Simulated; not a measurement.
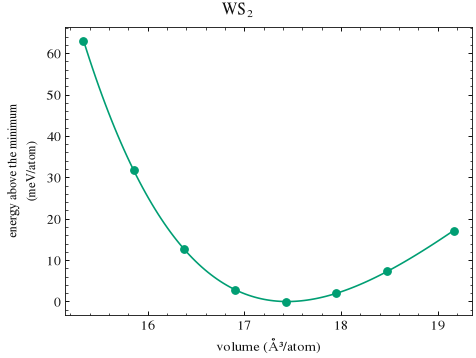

The figure shows the energy above the minimum against volume for WS₂, space group P6_3/mmc (No. 194).

Structure:
```xyz
6
Lattice="3.1542 0.0000 0.0000 -1.5771 2.7316 0.0000 0.0000 0.0000 12.1357" Properties=species:S:1:pos:R:3 pbc="T T T"
W     0.0000    1.8211    9.1018
W     1.5771    0.9105    3.0339
S     0.0000    1.8211    1.4593
S     1.5771    0.9105    7.5272
S     0.0000    1.8211    4.6086
S     1.5771    0.9105   10.6765
```

Computed with an electronic-structure code: third-order Birch-Murnaghan fit to density functional energies at scaled volumes of the given relaxed cell, shape and atoms relaxed at each volume (as far as symmetry leaves them free); energies count from the fitted minimum; plane waves with PAW datasets, Γ-centred k mesh. Level: PBE with D3(BJ), no spin polarisation.

```tsv
setting	value
wave cutoff	420 eV
k mesh	12×12×4
occupations	Gaussian
smearing width	0.02 eV
```

From this curve and the settings, what does the calculation give for the pressure and gap on the k mesh at the same points?

The pressure falls from 11.79 GPa at volume 15.335 Å³/atom to −2.44 GPa at 19.169 Å³/atom, and changes sign near 17.43 Å³/atom. The gap on the k mesh stays open and runs from 0.362 eV at volume 15.335 Å³/atom to 1.279 eV at 19.169 Å³/atom.

```tsv
volume (Å³/atom)	pressure (GPa)	gap on the k mesh (eV)
15.335	11.79	0.362
15.858	7.60	0.506
16.381	4.31	0.639
16.904	1.83	0.766
17.427	0.00	0.887
17.949	-1.30	1.005
18.472	-1.98	1.126
19.169	-2.44	1.279
```

Note: a crossing between the sampled k points may be missed; pressure derivative unusual; structure snapped to symmetry.

Wall time of the runs with 6 atoms in the input, where recorded: PBE+D3(BJ) cell relaxation, 29 s; PBE+D3(BJ) fixed-volume relaxation (7 runs), 39 to 55 s each. They ran on one thread of Arm Neoverse V2. Launch command: `dft run input.yaml --threads 1 --pin off --max-ram 2560MiB --backend cpu --events-out ev --progress --plain --runs-dir out`. This isn't a like-for-like benchmark. The hosts were shared with other jobs. The program was a development build.
